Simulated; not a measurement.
## Ga8Sb8H8C3: single-point calculation (part 2 of 2)

The same run, continued: Ga8Sb8H8C3 (slab, 27 atoms in the cell); DFT PBE+D3(BJ), scalar-relativistic, plane waves, PAW, no spin polarisation; cutoff 420 eV, 3×3×1 k-mesh, Gaussian smearing of 0.1 eV. The structure derives from an entry of the Crystallography Open Database. It belongs to a series of runs on one base structure; here: the whole at its places in the relaxed adsorbed structure.

Output, continued:
```
  k-point 0: bands = ["-29.4785", "-29.4746", "-29.4742", "-29.4722", "-29.4686", "-29.4659", "-29.4501", "-29.4474", "-29.4440", "-29.4439", "-29.4398", "-29.4382", "-29.4372", "-29.4330", "-29.4305", "-29.4005", "-29.4004", "-29.3859", "-29.3712", "-29.3692", "-28.7676", "-28.7672", "-28.7371", "-28.7348", "-28.7340", "-28.7324", "-28.7322", "-28.7311", "-28.7303", "-28.7286", "-28.7250", "-28.6942", "-28.6921", "-28.6917", "-28.6912", "-28.6889", "-28.6880", "-28.6849", "-28.6821", "-28.6811", "-16.1561", "-15.9236", "-15.9011", "-15.8896", "-15.8765", "-15.8660", "-15.8579", "-15.8495", "-15.8466", "-15.8404", "-15.8160", "-15.7984", "-15.7915", "-15.7837", "-15.7809", "-15.7597", "-15.3478", "-15.3469", "-15.3204", "-15.3024", "-15.3021", "-15.1704", "-15.1592", "-15.1588", "-15.1507", "-15.1404", "-15.1399", "-15.1241", "-15.1235", "-15.1228", "-15.1177", "-15.0974", "-15.0971", "-15.0850", "-15.0812", "-15.0810", "-15.0731", "-15.0726", "-15.0643", "-15.0429", "-15.0428", "-13.5642", "-11.4814", "-11.1189", "-10.4210", "-10.0870", "-10.0775", "-10.0095", "-9.0868", "-9.0710", "-9.0675", "-8.0369", "-7.5082", "-7.0993", "-7.0666", "-6.9058", "-6.5082", "-6.4007", "-6.3958", "-6.3487", "-5.9870", "-5.1943", "-4.9776", "-4.8665", "-4.6249", "-3.0235", "-2.9046", "-2.8890", "-2.8836", "-2.6086", "-2.5976", "-2.4700", "-1.7504", "-1.7245", "-1.7215", "-1.6009", "-1.4737", "-1.4674", "-1.3202", "-1.3139", "-0.6060", "-0.4603", "-0.4533", "-0.2722", "0.3791", "0.3907", "0.5134", "0.5208", "0.5394", "1.0899", "1.1017", "1.1133", "1.3002", "1.6945", "2.2716", "2.2982", "2.3835", "2.7177", "2.9259", "2.9421", "3.4712", "3.4883", "3.5594", "3.8611", "3.9613", "3.9840", "4.0906", "4.2913", "4.5305"]
  k-point 1: bands = ["-29.4784", "-29.4745", "-29.4737", "-29.4725", "-29.4687", "-29.4661", "-29.4500", "-29.4474", "-29.4442", "-29.4438", "-29.4395", "-29.4382", "-29.4372", "-29.4333", "-29.4304", "-29.4006", "-29.4005", "-29.3859", "-29.3712", "-29.3692", "-28.7675", "-28.7671", "-28.7367", "-28.7346", "-28.7337", "-28.7329", "-28.7315", "-28.7311", "-28.7304", "-28.7296", "-28.7250", "-28.6942", "-28.6920", "-28.6917", "-28.6913", "-28.6887", "-28.6883", "-28.6848", "-28.6821", "-28.6814", "-16.1560", "-15.9208", "-15.9040", "-15.8893", "-15.8747", "-15.8659", "-15.8586", "-15.8498", "-15.8469", "-15.8404", "-15.8129", "-15.7995", "-15.7957", "-15.7826", "-15.7792", "-15.7611", "-15.3478", "-15.3467", "-15.3204", "-15.3024", "-15.3022", "-15.1677", "-15.1614", "-15.1579", "-15.1486", "-15.1398", "-15.1376", "-15.1272", "-15.1250", "-15.1228", "-15.1167", "-15.0995", "-15.0969", "-15.0837", "-15.0810", "-15.0792", "-15.0735", "-15.0721", "-15.0665", "-15.0440", "-15.0436", "-13.5648", "-11.2430", "-11.1153", "-10.5840", "-10.1798", "-10.1261", "-10.0690", "-9.5410", "-9.0920", "-9.0777", "-8.0272", "-7.4995", "-6.9075", "-6.8420", "-6.5063", "-6.3040", "-6.1673", "-6.1195", "-5.9653", "-5.3783", "-5.2416", "-4.9814", "-4.9018", "-4.6396", "-3.7126", "-3.6249", "-3.3851", "-3.1140", "-2.9140", "-2.7899", "-2.6618", "-2.6180", "-2.4751", "-2.4324", "-1.7885", "-1.6999", "-1.4829", "-1.2300", "-1.0322", "-0.9423", "-0.8525", "-0.6115", "0.3458", "0.3759", "0.7565", "0.9738", "1.0925", "1.6082", "1.6201", "1.9310", "1.9795", "2.0521", "2.3635", "2.5982", "2.9312", "3.0708", "3.1705", "3.2235", "3.4991", "3.5840", "3.6021", "3.7509", "3.8069", "3.8998", "4.0297", "4.2466", "4.3422", "4.3741"]
  k-point 2: bands = ["-29.4784", "-29.4743", "-29.4740", "-29.4725", "-29.4682", "-29.4664", "-29.4500", "-29.4473", "-29.4443", "-29.4438", "-29.4395", "-29.4382", "-29.4373", "-29.4330", "-29.4307", "-29.4006", "-29.4004", "-29.3859", "-29.3712", "-29.3692", "-28.7675", "-28.7672", "-28.7367", "-28.7345", "-28.7338", "-28.7328", "-28.7316", "-28.7311", "-28.7304", "-28.7295", "-28.7250", "-28.6942", "-28.6920", "-28.6916", "-28.6913", "-28.6887", "-28.6883", "-28.6848", "-28.6820", "-28.6814", "-16.1559", "-15.9218", "-15.9013", "-15.8911", "-15.8750", "-15.8663", "-15.8570", "-15.8500", "-15.8472", "-15.8407", "-15.8134", "-15.8009", "-15.7903", "-15.7869", "-15.7781", "-15.7612", "-15.3477", "-15.3468", "-15.3204", "-15.3024", "-15.3022", "-15.1679", "-15.1613", "-15.1578", "-15.1486", "-15.1399", "-15.1376", "-15.1267", "-15.1250", "-15.1233", "-15.1167", "-15.0994", "-15.0970", "-15.0836", "-15.0811", "-15.0790", "-15.0733", "-15.0725", "-15.0665", "-15.0440", "-15.0435", "-13.5651", "-11.2411", "-11.1171", "-10.5858", "-10.1799", "-10.1211", "-10.0702", "-9.5398", "-9.0932", "-9.0798", "-8.0252", "-7.5011", "-6.9220", "-6.8312", "-6.5045", "-6.3101", "-6.1688", "-6.1048", "-5.9681", "-5.3866", "-5.2410", "-4.9805", "-4.8913", "-4.6453", "-3.7193", "-3.6309", "-3.3815", "-3.1098", "-2.9066", "-2.7919", "-2.6464", "-2.6194", "-2.4704", "-2.4362", "-1.7918", "-1.7087", "-1.4835", "-1.2066", "-1.0506", "-0.9506", "-0.8535", "-0.6233", "0.3175", "0.4020", "0.7445", "0.9703", "1.1006", "1.6008", "1.6522", "1.9187", "1.9611", "2.0973", "2.3661", "2.6079", "2.9151", "3.0676", "3.1694", "3.2410", "3.4783", "3.5786", "3.6060", "3.7125", "3.8176", "3.9224", "3.9969", "4.2301", "4.3290", "4.3822"]
  k-point 4: bands = ["-29.4784", "-29.4744", "-29.4739", "-29.4725", "-29.4682", "-29.4664", "-29.4501", "-29.4472", "-29.4443", "-29.4439", "-29.4395", "-29.4381", "-29.4373", "-29.4329", "-29.4308", "-29.4006", "-29.4005", "-29.3859", "-29.3712", "-29.3692", "-28.7675", "-28.7672", "-28.7365", "-28.7343", "-28.7340", "-28.7326", "-28.7323", "-28.7311", "-28.7304", "-28.7292", "-28.7251", "-28.6941", "-28.6920", "-28.6917", "-28.6913", "-28.6890", "-28.6880", "-28.6847", "-28.6824", "-28.6812", "-16.1560", "-15.9221", "-15.8998", "-15.8925", "-15.8751", "-15.8662", "-15.8565", "-15.8501", "-15.8474", "-15.8407", "-15.8137", "-15.8004", "-15.7917", "-15.7846", "-15.7792", "-15.7613", "-15.3477", "-15.3468", "-15.3204", "-15.3024", "-15.3022", "-15.1679", "-15.1613", "-15.1577", "-15.1487", "-15.1401", "-15.1374", "-15.1266", "-15.1250", "-15.1233", "-15.1168", "-15.0993", "-15.0971", "-15.0836", "-15.0812", "-15.0789", "-15.0733", "-15.0725", "-15.0665", "-15.0440", "-15.0436", "-13.5644", "-11.2439", "-11.1159", "-10.5862", "-10.1796", "-10.1190", "-10.0701", "-9.5395", "-9.0949", "-9.0791", "-8.0236", "-7.5024", "-6.9399", "-6.8378", "-6.5153", "-6.2737", "-6.1632", "-6.1011", "-5.9756", "-5.3938", "-5.2209", "-4.9771", "-4.9076", "-4.6435", "-3.7225", "-3.6342", "-3.3777", "-3.1107", "-2.9030", "-2.7939", "-2.6390", "-2.6179", "-2.4663", "-2.4385", "-1.7936", "-1.7143", "-1.4830", "-1.2001", "-1.0575", "-0.9528", "-0.8533", "-0.6251", "0.3111", "0.4114", "0.7395", "0.9665", "1.1013", "1.6066", "1.6506", "1.9098", "1.9545", "2.1175", "2.3622", "2.6042", "2.9077", "3.0583", "3.1615", "3.2434", "3.4512", "3.5766", "3.6133", "3.7498", "3.8131", "3.9117", "4.0048", "4.2092", "4.2897", "4.3460"]
```

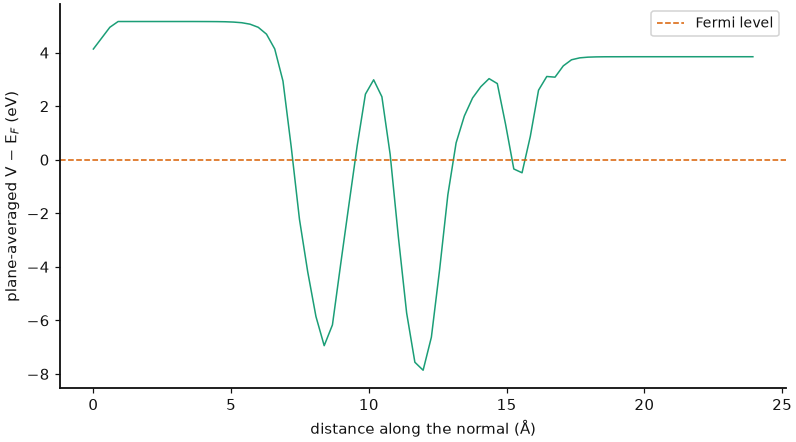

Plane average of the electrostatic potential energy of an electron across the cell, from the Fermi level. The vacuum level lies 3.85 eV above the Fermi level on the upper side and 5.16 eV on the lower.

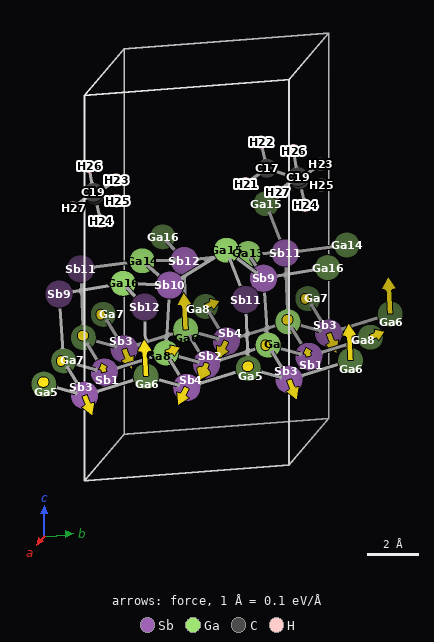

Forces on the atoms as yellow arrows (ball-and-stick view of the cell of the calculation, with the vacuum cut short, seen slightly off an axis; neighbours outside the cell are drawn fainter; atoms are numbered from 1 in the order of the input); the smallest are left out. The largest act on Ga6 (0.16 eV/Å); Sb2, Sb3 (0.09 eV/Å); Sb4 (0.09 eV/Å); Ga8 (0.07 eV/Å), among others. The geometry is not a stationary point of this energy.

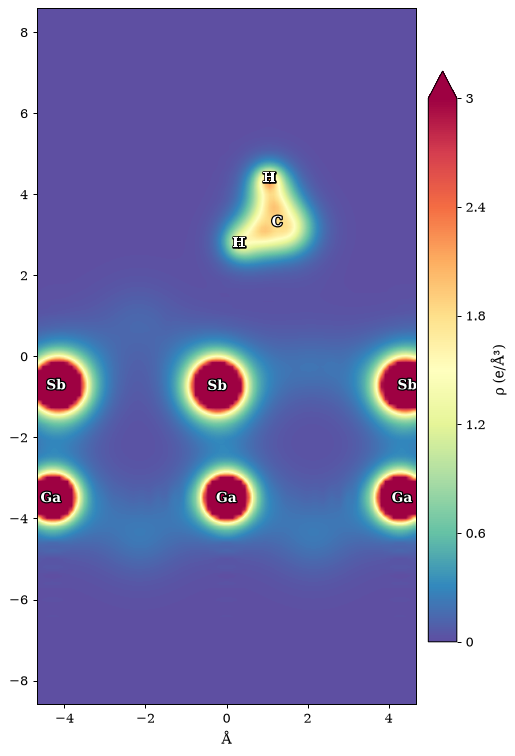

Valence pseudo-density on the (100) plane of the calculation cell, a cut from vacuum to vacuum. C–H (1.10 Å): ρ at the midpoint is about 1.9 e/Å³. Ga–Sb (2.78 Å): ρ at the midpoint is about 0.31 e/Å³. The density dies away to nearly zero in the vacuum. The fields are those of the smooth PAW valence density.

Run time: the PBE+D3(BJ) single point behind this (27 atoms in its input) needed 46 s (wall time) on 4 threads of Arm Neoverse V2, with a peak memory of 4.2 GiB. Launch command: `dft run input.yaml --threads 4 --pin off --max-ram 10240MiB --backend cpu --events-out ev --progress --plain --runs-dir out`. The host was shared with other jobs. The program was a development build.
